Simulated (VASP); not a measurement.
HfS2: band-structure run (part 1 of 2)

- system: HfS2 (P-3m1, 3 atoms in the cell)
- method: Kohn-Sham DFT of a periodic cell, M06-L, VASP PAW PBE potentials, recommended, no spin polarisation (VASP 6.6.1)

The structure derives from a Materials Project entry. The run did not end well.

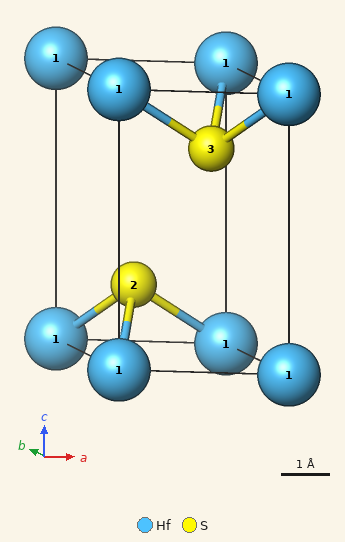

Figure 1. The input geometry (ball-and-stick view of the cell of the calculation, seen slightly off an axis; atoms are numbered from 1 in the order of the input).

INCAR:
```
ALGO     = Normal         # electronic algorithm
EDIFF    = 1E-6           # SCF threshold, eV
ENCUT    = 520            # plane-wave cutoff, eV
ISIF     = 2              # what is computed and relaxed
ISMEAR   = -1             # smearing method
LASPH    = True           # aspherical terms in the spheres
LCHARG   = False          # write CHGCAR
LMAXMIX  = 4              # l up to which the mixer works
LMIXTAU  = True         
LREAL    = False          # projectors in reciprocal space
LWAVE    = False          # write WAVECAR
METAGGA  = M06L           # meta-GGA
NELM     = 80             # most SCF steps
PREC     = Accurate       # precision mode
SIGMA    = 0.05           # smearing width, eV
```

KPOINTS:
```
k-points
0
Gamma
  8 8 5
```

KPOINTS_OPT:
```
path GMKGALHA,LM,KH
10
line-mode
reciprocal
 0.0000000000  0.0000000000  0.0000000000  G
 0.5000000000  0.0000000000  0.0000000000  M

 0.5000000000  0.0000000000  0.0000000000  M
 0.3333333333  0.3333333333  0.0000000000  K

 0.3333333333  0.3333333333  0.0000000000  K
 0.0000000000  0.0000000000  0.0000000000  G

 0.0000000000  0.0000000000  0.0000000000  G
 0.0000000000  0.0000000000  0.5000000000  A

 0.0000000000  0.0000000000  0.5000000000  A
 0.5000000000  0.0000000000  0.5000000000  L

 0.5000000000  0.0000000000  0.5000000000  L
 0.3333333333  0.3333333333  0.5000000000  H

 0.3333333333  0.3333333333  0.5000000000  H
 0.0000000000  0.0000000000  0.5000000000  A

 0.5000000000  0.0000000000  0.5000000000  L
 0.5000000000  0.0000000000  0.0000000000  M

 0.3333333333  0.3333333333  0.0000000000  K
 0.3333333333  0.3333333333  0.5000000000  H
```

POSCAR:
```
HfS2
1.0
    3.6396641800      0.0000000000      0.0000000000
   -1.8198320900      3.1520416411      0.0000000000
    0.0000000000      0.0000000000      6.0555624700
Hf S
1 2
Direct
    0.0000000000      0.0000000000      0.0000000000
    0.3333333333      0.6666666667      0.2360479500
    0.6666666667      0.3333333333      0.7639520500
```

Hardware: 1 thread of Intel Xeon (Sapphire Rapids), 128 GiB of memory available, shared host.

Launched with:
```bash
cat potpaw_PBE.64/Hf_pv/POTCAR potpaw_PBE.64/S/POTCAR > POTCAR
mpirun -np 1 vasp_std > vasp.out
```

OSZICAR:
```
N       E                     dE             d eps       ncg     rms          rms(c)
DAV:   1    -0.392974621858E+12   -0.39297E+12   -0.37193E+12  2031   0.195E+10
DAV:   2    -0.567896101584E+12   -0.17492E+12   -0.17264E+12  1326   0.145E+11
DAV:   3    -0.579223166801E+12   -0.11327E+11   -0.11096E+11  2208   0.400E+10
DAV:   4    -0.579598290793E+12   -0.37512E+09   -0.37264E+09  1958   0.545E+09
DAV:   5    -0.579624321943E+12   -0.26031E+08   -0.26358E+08  2156   0.133E+09    0.143E+02
DAV:   6     0.300822853438E+05    0.57962E+12   -0.14177E+07  1200   0.370E+07    0.865E+01
DAV:   7    -0.742255756821E+06   -0.77234E+06   -0.73647E+06  1822   0.219E+04    0.183E+02
DAV:   8    -0.619845850453E+09   -0.61910E+09   -0.61356E+09  1200   0.245E+07    0.367E+02
DAV:   9    -0.221544405644E+05    0.61982E+09   -0.50144E+08  1200   0.222E+08    0.249E+02
DAV:  10    -0.121801819416E+08   -0.12158E+08   -0.12512E+08  2400   0.545E+06    0.130E+02
[... 90 further cycles ...]
DAV:   1    -0.546573681764E+09   -0.54660E+09      307
DAV:   2    -0.716683843361E+09   -0.17011E+09      300
DAV:   3    -0.717372838485E+09   -0.68900E+06      433
DAV:   4    -0.717373918673E+09   -0.10802E+04      384
DAV:   5    -0.717373935653E+09   -0.16981E+02      440
DAV:   6    -0.717373936022E+09   -0.36884E+00      391
DAV:   7    -0.717373936031E+09   -0.87755E-02      440
DAV:   8    -0.717373936031E+09   -0.22292E-03      412
DAV:   9    -0.717373936031E+09   -0.64373E-05      432
DAV:  10    -0.717373936031E+09    0.11921E-06      339
```

Parts of OUTCAR:
```
EDIFF = 1E-6
   ENCUT = 520
   ISIF = 2
   ISMEAR = -1
   LASPH = True
   LREAL = False
   METAGGA = M06L
   NELM = 80
   PREC = Accurate

 ion  position               nearest neighbor table
   1  0.000  0.000  0.000-   2 2.54   3 2.54   2 2.54   3 2.54   3 2.54   2 2.54
   2  0.333  0.667  0.236-   1 2.54   1 2.54   1 2.54
   3  0.667  0.333  0.764-   1 2.54   1 2.54   1 2.54

  LATTYP: Found a hexagonal cell.
 ALAT       =     3.6396641800
 C/A-ratio  =     1.6637695596

  Lattice vectors:

 A1 = (   3.6396641800,   0.0000000000,   0.0000000000)
 A2 = (  -1.8198320900,   3.1520416411,   0.0000000000)
 A3 = (   0.0000000000,   0.0000000000,   6.0555624700)

Analysis of symmetry for initial positions (statically):
=====================================================================
 Subroutine PRICEL returns:
 Original cell was already a primitive cell.

 Routine SETGRP: Setting up the symmetry group for a
 hexagonal supercell.

 Subroutine GETGRP returns: Found 12 space group operations
 (whereof 12 operations were pure point group operations)
 out of a pool of 24 trial point group operations.

The static configuration has the point symmetry D_3d.

Analysis of symmetry for dynamics (positions and initial velocities):
=====================================================================
 Subroutine PRICEL returns:
 Original cell was already a primitive cell.

 Routine SETGRP: Setting up the symmetry group for a
 hexagonal supercell.

 Subroutine GETGRP returns: Found 12 space group operations
 (whereof 12 operations were pure point group operations)
 out of a pool of 24 trial point group operations.

The dynamic configuration has the point symmetry D_3d.

 Subroutine INISYM returns: Found 12 space group operations
 (whereof 12 operations are pure point group operations),
 and found     1 'primitive' translations

----------------------------------------------------------------------------------------

                                     Primitive cell

  volume of cell :      69.4717

  direct lattice vectors                    reciprocal lattice vectors
     3.639664180  0.000000000  0.000000000     0.274750623  0.158627346  0.000000000
    -1.819832090  3.152041641  0.000000000     0.000000000  0.317254692  0.000000000
     0.000000000  0.000000000  6.055562470     0.000000000  0.000000000  0.165137426

  length of vectors
     3.639664180  3.639664180  6.055562470     0.317254692  0.317254692  0.165137426

  position of ions in fractional coordinates (direct lattice)
     0.000000000  0.000000000  0.000000000
     0.333333333  0.666666667  0.236047950
     0.666666667  0.333333333  0.763952050

  ion indices of the primitive-cell ions
   primitive index   ion index
                 1           1
                 2           2
                 3           3

----------------------------------------------------------------------------------------

 KPOINTS: k-points

Automatic generation of k-mesh.
 Grid dimensions read from file:
 generate k-points for:    8    8    5

 Generating k-lattice:

  Cartesian coordinates                     Fractional coordinates (reciprocal lattice)
     0.034343828  0.019828418  0.000000000     0.125000000  0.000000000  0.000000000
     0.000000000  0.039656836  0.000000000     0.000000000  0.125000000  0.000000000
     0.000000000  0.000000000  0.033027485     0.000000000  0.000000000  0.200000000

  Length of vectors
     0.039656836  0.039656836  0.033027485

  Shift w.r.t. Gamma in fractional coordinates (k-lattice)
     0.000000000  0.000000000  0.000000000

 Subroutine IBZKPT returns following result:
 ===========================================

 Found     40 irreducible k-points:

 Following reciprocal coordinates:
            Coordinates               Weight
  0.000000  0.000000  0.000000      1.000000
  0.125000 -0.000000  0.000000      6.000000
  0.250000 -0.000000  0.000000      6.000000
  0.375000 -0.000000  0.000000      6.000000
  0.500000 -0.000000  0.000000      3.000000
  0.125000  0.125000  0.000000      6.000000
  0.250000  0.125000  0.000000     12.000000
  0.375000  0.125000  0.000000     12.000000
  0.250000  0.250000  0.000000      6.000000
  0.375000  0.250000  0.000000      6.000000
  0.000000  0.000000  0.200000      2.000000
  0.125000 -0.000000  0.200000      6.000000
  0.000000  0.125000  0.200000      6.000000
  0.250000 -0.000000  0.200000      6.000000
  0.000000  0.250000  0.200000      6.000000
  0.375000 -0.000000  0.200000      6.000000
  0.000000  0.375000  0.200000      6.000000
  0.500000 -0.000000  0.200000      6.000000
  0.125000  0.125000  0.200000     12.000000
  0.250000  0.125000  0.200000     12.000000
 -0.125000  0.375000  0.200000     12.000000
  0.375000  0.125000  0.200000     12.000000
 -0.125000  0.500000  0.200000     12.000000
  0.250000  0.250000  0.200000     12.000000
 [... further k-points ...]
   k-points           NKPTS =     40   k-points in BZ     NKDIM =     40   number of bands    NBANDS=     15
   number of dos      NEDOS =    301   number of ions     NIONS =      3
   total plane-waves  NPLWV =  37632
   dimension x,y,z NGX =    28 NGY =   28 NGZ =   48
   dimension x,y,z NGXF=    56 NGYF=   56 NGZF=   96
   ions per type =               1   2
   NGX,Y,Z   is equivalent  to a cutoff of  12.79, 12.79, 13.18 a.u.
   NGXF,Y,Z  is equivalent  to a cutoff of  25.58, 25.58, 26.36 a.u.
 SYSTEM =  unknown system
   PREC   = accura    normal or accurate (medium, high low for compatibility)
   ISTART =      0    job   : 0-new  1-cont  2-samecut
   ICHARG =      2    charge: 1-file 2-atom 10-const
   ISPIN  =      1    spin polarized calculation?
   LNONCOLLINEAR =      F non collinear calculations
   LSORBIT =      F    spin-orbit coupling
   LASPH  =      T    aspherical Exc in radial PAW
   ENCUT  =  520.0 eV  38.22 Ry    6.18 a.u.   6.77  6.77 11.26*2*pi/ulx,y,z
   NELM   =     80;   NELMIN=  2; NELMDL= -5     # of ELM steps
   EDIFF  = 0.1E-05   stopping-criterion for ELM
   LREAL  =      F    real-space projection
   EDIFFG = 0.1E-04   stopping-criterion for IOM
   NSW    =      0    number of steps for IOM
   IBRION =     -1    ionic relax: 0-MD 1-quasi-New 2-CG
   NFREE  =      0    steps in history (QN), initial steepest desc. (CG)
   ISIF   =      2    stress and relaxation
   ISYM   =      2    0-nonsym 1-usesym 2-fastsym
   POTIM  = 0.5000    time-step for ionic-motion
   TEBEG  =    0.0;   TEEND  =   0.0 temperature during run
   PSTRESS=    0.0 pullay stress
   NELECT =      22.0000    total number of electrons
   NUPDOWN=      -1.0000    fix difference up-down
   EMIN   =  10.00;   EMAX   =-10.00  energy-range for DOS
   EFERMI =   0.00;   METHOD = LEGACY
   ISMEAR =    -1;   SIGMA  =   0.05  broadening in eV -4-tet -1-fermi 0-gaus
   EFERMI_NEDOS =   21; number of points for ismear=-14 and -15
   IALGO  =     38    algorithm
   IMIX   =      4    mixing-type and parameters
     AMIX     =   0.40;   BMIX     =  1.00
     AMIX_MAG =   1.60;   BMIX_MAG =  1.00
  volume/ion in A,a.u.               =      23.16       156.27
  Fermi-wavevector in a.u.,A,eV,Ry     =   1.115869  2.108686 16.941474  1.245163
  Thomas-Fermi vector in A             =   2.252478
   LORBIT       =      0    0 simple, 1 ext, 2 COOP (PROOUT), +10 PAW based schemes
   METAGGA = M06L    functional components
   LHFCALC =     F    Hartree Fock is set to
   AEXX    =    0.0000 exact exchange contribution
   IVDW    =     0    specifies the selected vdW correction
   LEPSILON=     F    determine dielectric tensor
   LRPA    =     F    only Hartree local field effects (RPA)
 non-spin polarized calculation
  energy-cutoff  :      520.00
  volume of cell :       69.47
 maximum number of plane-waves:      1894
 NGX is ok and might be reduce to    28
   NGX = 13   NGY = 13   NGZ = 23

 number of electron      22.0000000 magnetization

 Free energy of the ion-electron system (eV)
  ---------------------------------------------------
  ext. energy  EPLUGINS =         0.00000000
  ---------------------------------------------------
  free energy    TOTEN  =  -7779738.44989195 eV

  energy without entropy = -7779738.44989195  energy(sigma->0) = -7779738.44989195

 E-fermi : ********     XC(G=0):  -3.9239     alpha+bet : -9.7331

 val. band max:   *****************   @ k =   0.0000   0.2500   0.2000
 cond. band min:  *****************   @ k =   0.2500  -0.0000   0.2000
 fundamental gap:     11.2062623815
 Fermi energy:   -337849.7488610079

 k-point     1 :       0.0000    0.0000    0.0000
  band No.  band energies     occupation
      1   **********      2.00000
      2   **********      2.00000
      3   **********      2.00000
      4   **********      2.00000
      5   **********      2.00000
      6   **********      2.00000
      7   **********      2.00000
      8   **********      2.00000
      9   **********      2.00000
     10   **********      2.00000
     11   **********      0.00000
     12   **********      0.00000
     13   **********      0.00000
     14   **********      0.00000
     15   **********      0.00000

 k-point     2 :       0.1250   -0.0000    0.0000
  band No.  band energies     occupation
      1   **********      2.00000
      2   **********      2.00000
      3   **********      2.00000
      4   **********      2.00000
      5   **********      2.00000
      6   **********      2.00000
      7   **********      2.00000
      8   **********      2.00000
      9   **********      2.00000
     10   **********      2.00000
     11   **********      2.00000
     12   **********      0.00000
     13   **********      0.00000
     14   **********      0.00000
     15   **********      0.00000

 k-point     3 :       0.2500   -0.0000    0.0000
  band No.  band energies     occupation
      1   **********      2.00000
      2   **********      2.00000
      3   **********      2.00000
      4   **********      2.00000
      5   **********      2.00000
      6   **********      2.00000
      7   **********      2.00000
      8   **********      2.00000
      9   **********      2.00000
     10   **********      2.00000
     11   **********      0.00000
     12   **********      0.00000
     13   **********      0.00000
     14   **********      0.00000
     15   **********      0.00000

 k-point     4 :       0.3750   -0.0000    0.0000
  band No.  band energies     occupation
      1   **********      2.00000
      2   **********      2.00000
      3   **********      2.00000
      4   **********      2.00000
      5   **********      2.00000
      6   **********      2.00000
      7   **********      2.00000
      8   **********      2.00000
      9   **********      2.00000
     10   **********      2.00000
     11   **********      2.00000
     12   **********      2.00000
     13   **********      0.00000
     14   **********      0.00000
     15   **********      0.00000
```
